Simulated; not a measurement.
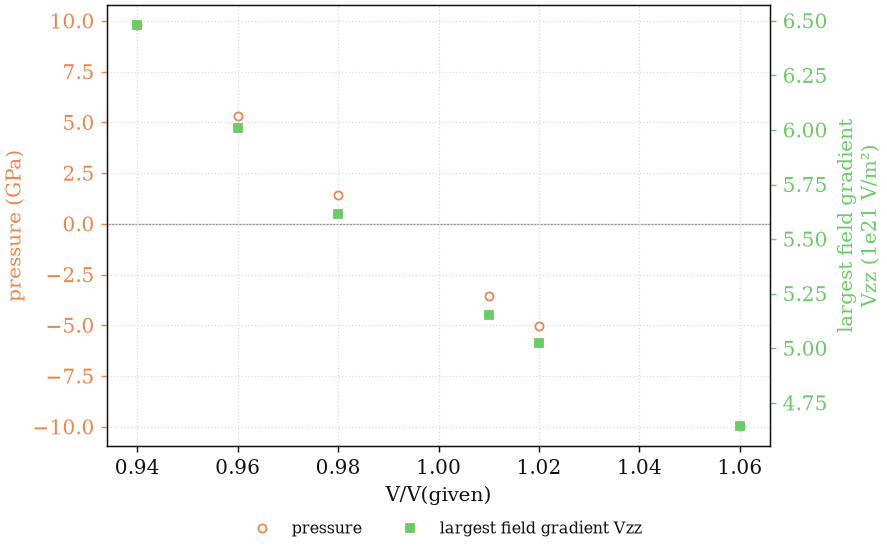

The figure shows the pressure and largest field gradient Vzz against V/V(given) for CuAu, space group P4/mmm (No. 123).

Cell as given: a = 2.800 Å, b = 2.800 Å, c = 3.670 Å, α = 90.00°, β = 90.00°, γ = 90.00°; 2 atoms.

How it was computed, with an electronic-structure code: periodic Kohn-Sham DFT of a crystal at fixed atoms, scaled to the stated factor times the given cell; pressure positive in compression. Level: PBEsol, no spin-orbit coupling.

method all-electron PAW; relativity scalar; k mesh 13×13×10; occupations Fermi–Dirac; smearing width 0.05 eV; nucleus Gaussian.

V(given) is 14.39 Å³/atom.

The points at V/V(given) 0.99 and 1.04 are left out of the plot. What values does the calculation give there?

```csv
V/V(given),pressure (GPa),largest field gradient Vzz (1e21 V/m²)
0.99,-0.4,5.440
1.04,-7.7,4.814
```

Limits of the calculation: field gradient without spin-orbit coupling on heavy atoms; no gap: field gradients move with the k mesh; no spin-orbit coupling on heavy atoms; the atomic fractions, and in a volume scan the shape, are frozen while scaling, which makes layered, chain and framework solids too stiff.

Timing: 8 timed runs behind this (inputs of 2 atoms) took 18 to 33 s of wall time each (median 20 s), on one thread of Arm Neoverse V2 or Intel Xeon Platinum 8488C (Sapphire Rapids). Launch command: `dft run input.yaml --threads 1 --pin off --max-ram 3072MiB --backend cpu --events-out ev --progress --plain --runs-dir out`. The hosts were shared, and the program was a development build.
